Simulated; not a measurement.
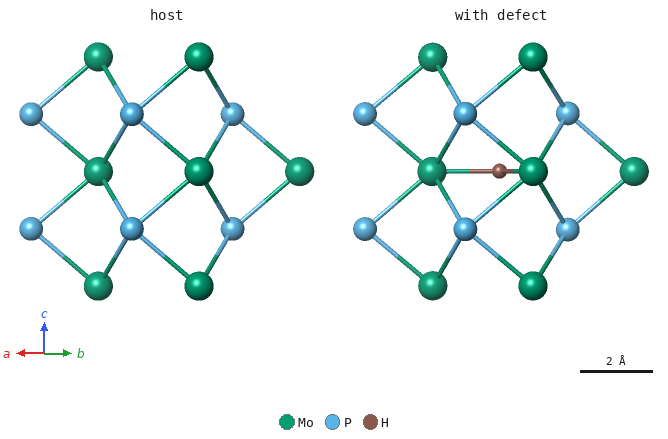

Left: perfect MoP. Right: the same region with one point defect, after relaxing the atoms in a supercell of 32 sites. A ball-and-stick model of the atoms within 4.6 Å of one point, in a slice 4.2 Å thick across the line of sight, seen along [110].

Computed with DFT PBE, scalar-relativistic, plane waves, PAW. (plane-wave cutoff 420 eV; k-point mesh 4 × 4 × 4; occupations gaussian; smearing width 0.1 eV; mesh shifted by (0.5, 0.5, 0.5); no spin polarisation) The cell is small and the k-mesh coarse, so the numbers are rough. The axes drawn are those of the host's conventional cell.

What kind of defect was made?

Answer. An extra hydrogen atom is put between the host's atoms (an interstitial).

The charge state of the cell is 0.

How does the lattice respond?

Answer. The H atom starts with 3 Mo at 1.93 to 2.09 Å, 3 P at 1.98 to 2.14 Å around its place and ends with 3 Mo at 1.88 Å. Of the host's atoms, a phosphorus atom moves furthest from its site, by 0.04 Å. The H atom itself moves 0.68 Å from where it was put.

Wall-clock times, where recorded: PBE single point (32 atoms), 39 s on 4 threads of Arm Neoverse V1; PBE relaxation (33 atoms), 7 min on 4 threads of Intel Xeon Platinum 8259CL (Skylake/Cascade Lake). The times give a sense of scale, and aren't a controlled comparison. The machines were shared, and the program was a development build.
